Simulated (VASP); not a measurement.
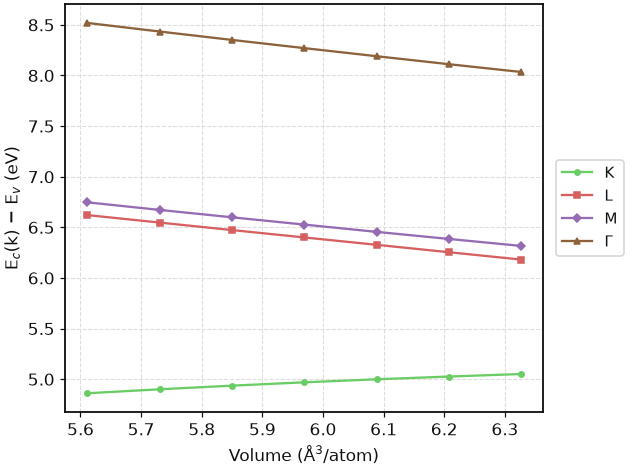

Lowest conduction level at each named k point, counted from the valence-band top at Γ.

System: wurtzite BN, space group P6_3mc, 4 atoms in the cell. The cell is scaled at fixed shape and fractional positions. At 5.97 Å³/atom, a = 2.554 Å, c = 4.227 Å (hexagonal axes). VASP 6.6.1; PBEsol, VASP PAW PBE potentials, release 64 (N, B), no spin polarisation, no spin-orbit coupling, 12×12×6 k mesh, 520 eV cutoff, Fermi-Dirac smearing of 0.05 eV.

Question: How does each level move from 5.61 Å³/atom to 6.33 Å³/atom?

Answer: K rises by 0.19 eV, L falls by 0.44 eV, M falls by 0.43 eV and Γ falls by 0.49 eV.

Question: What are the deformation potentials dE/d ln V?

Answer: Straight lines against ln V have slopes of +1.6 eV at K, −3.7 eV at L, −3.6 eV at M and −4.0 eV at Γ.

Question: Which of these conduction levels is lowest, and does that change?

Answer: The lowest is the one at K, over the whole range, so among these points the gap stays indirect.

The values:
```csv
volume,K (eV),L (eV),M (eV),Γ (eV)
5.61 Å³/atom,4.86,6.62,6.75,8.52
5.73 Å³/atom,4.90,6.55,6.67,8.43
5.85 Å³/atom,4.94,6.47,6.60,8.35
5.97 Å³/atom,4.97,6.40,6.53,8.27
6.09 Å³/atom,5.00,6.33,6.45,8.19
6.21 Å³/atom,5.03,6.25,6.38,8.11
6.33 Å³/atom,5.05,6.18,6.32,8.03
```

The PAW data sets were made with another functional. LDA, GGA and most meta-GGA functionals understate gaps. The usual form of BN is layered hexagonal.

Wall times with 4 atoms in the input: PBEsol single point, 9.9 s; PBEsol equation of state (5 runs), 9.8 to 11 s each. They ran on one MPI rank of Intel Xeon 6975P-C (Granite Rapids). Launch command: `mpirun -np 1 vasp_std > vasp.out`. Each time covers all that its run computed. The hosts were shared with other jobs, which can slow a run.
